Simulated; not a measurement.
Consider SiNi3.

Space group Pm-3m; the calculation finds a residual pressure of about −14 GPa at this fixed cell; spin-polarised. So large a residual pressure suggests that the database cell is idealised or belongs to other conditions.

```cif
data_structure
_symmetry_space_group_name_H-M 'P 1'
_symmetry_Int_Tables_number 1
_cell_length_a 3.5420
_cell_length_b 3.5420
_cell_length_c 3.5420
_cell_angle_alpha 90.000
_cell_angle_beta 90.000
_cell_angle_gamma 90.000
_cell_volume 44.44
loop_
_atom_site_label
_atom_site_type_symbol
_atom_site_fract_x
_atom_site_fract_y
_atom_site_fract_z
_atom_site_occupancy
Si1 Si 0.00000 0.00000 0.00000 1
Ni1 Ni 0.00000 0.50000 0.50000 1
Ni2 Ni 0.50000 0.00000 0.50000 1
Ni3 Ni 0.50000 0.50000 0.00000 1
```

Computed with DFT PBEsol, scalar-relativistic, plane waves, PAW.

What makes up the frontier states of this crystal?

Answer. The calculation finds no gap at the Fermi level.
The states at the Fermi level: Ni 3d (over 95 %) by Löwdin projection on a minimal orbital set; in space Ni over 95 % and Si little.

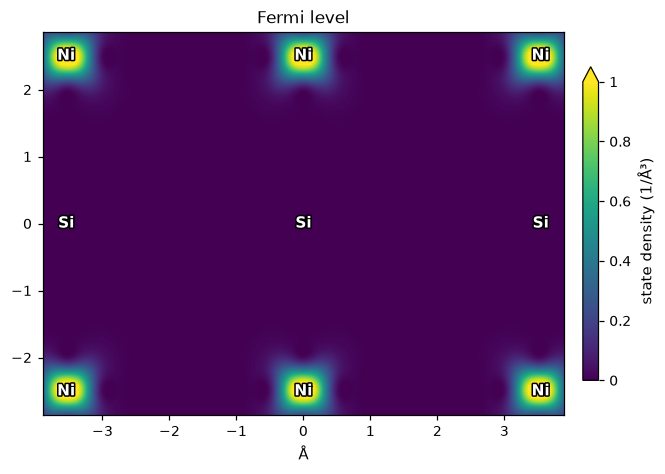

Computed densities of these states (window −0.25 to +0.25 eV about the Fermi level) on the (101) plane of the conventional cell.

In a PAW calculation such maps are meaningful between the atoms, not at the nuclei.

Run time: 14 s on 2 threads of AMD EPYC 7R43 64-Core Processor (Zen 3), on a shared host, peak memory 0.59 GiB.
